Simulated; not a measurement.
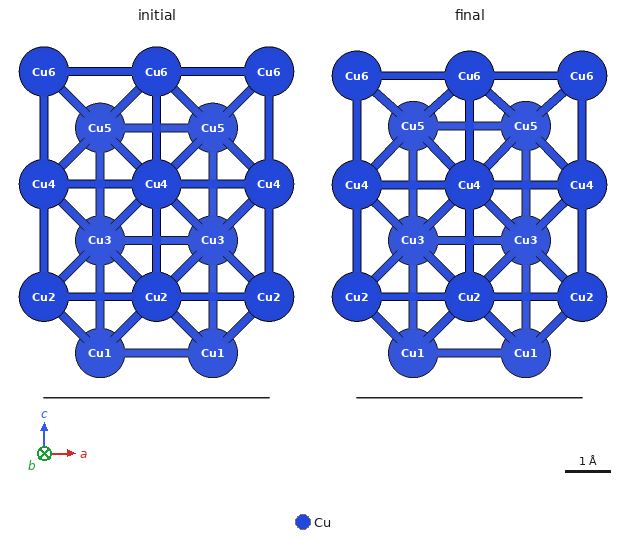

The structure of a slab of composition Cu (cut from the Fm-3m phase) before (left) and after (right) a constrained relaxation, at one scale.

The picture is a ball-and-stick view of the 2 × 1 repeat of the cell, outlined in the plane, without the vacuum, seen along the b axis.

Case: clean slab, lower half held. The slab is the (1 1 0) face of Cu. 3 atoms are held fixed.

These are results of DFT PBEsol, scalar-relativistic, plane waves, PAW, not measurements. Settings: plane-wave cutoff 420 eV; k-point mesh 11 × 8 × 1; occupations gaussian; smearing width 0.1 eV; no spin polarisation; dipole correction; atoms relaxed in a fixed cell; force threshold 0.03 eV/Å; at most 70 steps.

What changed between the two?

Answer. After 2 accepted moves (3 points after the start) the energy has fallen by 31.4 meV per cell of the calculation. The largest force component left free by the constraints goes from 0.48 to 0.021 eV/Å. 1 step only repeated the SCF at the same geometry. The atom that moves furthest is Cu6 (0.094 Å along the normal (−c)). The cell stays as it was. Near-neighbour distances that change, for instance: Cu4–Cu6 2.520 → 2.441 Å, Cu5–Cu6 2.520 → 2.455 Å, Cu3–Cu5 2.520 → 2.560 Å, Cu4–Cu5 2.520 → 2.548 Å. The run took 2.3 min on 2 threads of Intel(R) Xeon(R) Processor @ 2.70GHz (shared host), peak memory 0.69 GiB.
